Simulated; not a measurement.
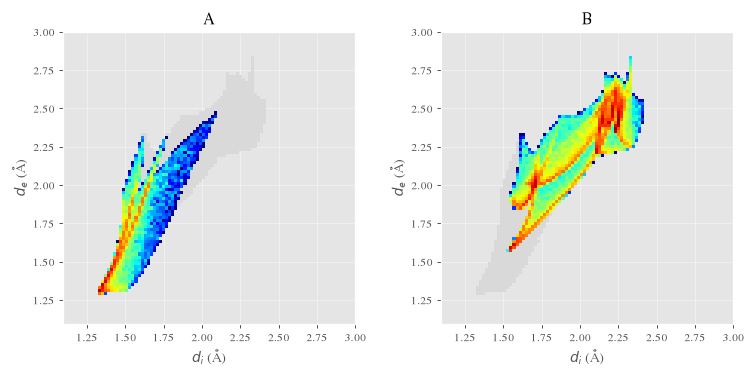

Fingerprint plots of the Hirshfeld surface computed for one S2 unit (covalently bonded non-metal atoms) in ZrS3 (P2_1/m, No. 11), each panel colouring one kind of contact over the whole plot in grey. The kinds are S···S, S···Zr, in shuffled order.

The surface is where the fragment's share of the procrystal density (the sum of the densities of spherically averaged neutral Hartree-Fock atoms) equals one half. d_i and d_e are the distances from the surface to the nearest nucleus inside and outside. From Rb on the atoms have core potentials, so only their outer electrons count.

Origin of the cell: the geometry relaxed with DFT PBE, scalar-relativistic, plane waves, PAW.

```cif
data_structure
_symmetry_space_group_name_H-M 'P2_1/m'
_symmetry_Int_Tables_number 11
_cell_length_a 5.1940
_cell_length_b 3.6497
_cell_length_c 9.8495
_cell_angle_alpha 90.000
_cell_angle_beta 96.210
_cell_angle_gamma 90.000
_cell_volume 185.62
loop_
_atom_site_label
_atom_site_type_symbol
_atom_site_symmetry_multiplicity
_atom_site_Wyckoff_symbol
_atom_site_fract_x
_atom_site_fract_y
_atom_site_fract_z
_atom_site_occupancy
Zr1 Zr 2 e 0.27911 0.75000 0.64137 1
S1 S 2 e 0.88896 0.75000 0.19838 1
S2 S 2 e 0.23966 0.25000 0.45018 1
S3 S 2 e 0.51217 0.25000 0.80224 1
```

Which panel shows which contact, and what share of the surface does each take?

Answer. A: S···Zr, 25 % of the area, smallest d_i + d_e about 2.6 Å. B: S···S, 75 % of the area, smallest d_i + d_e about 3.1 Å.

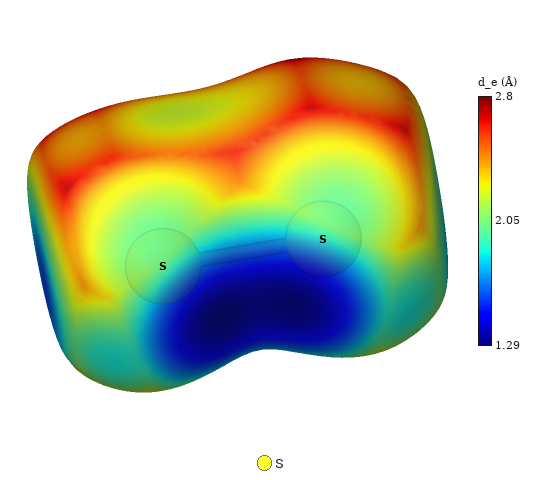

Hirshfeld surface computed for one S2 unit (covalently bonded non-metal atoms) in ZrS3 (P2_1/m), coloured by d_e.

Time and hardware: the PBE cell relaxation behind this (8 atoms in its input) needed 13 min (wall time) on one thread (processor not recorded). Command: `dft run input.yaml --threads 1 --pin off --max-ram 2560MiB --backend cpu --events-out ev --progress --plain --runs-dir out`. The program was a development build.
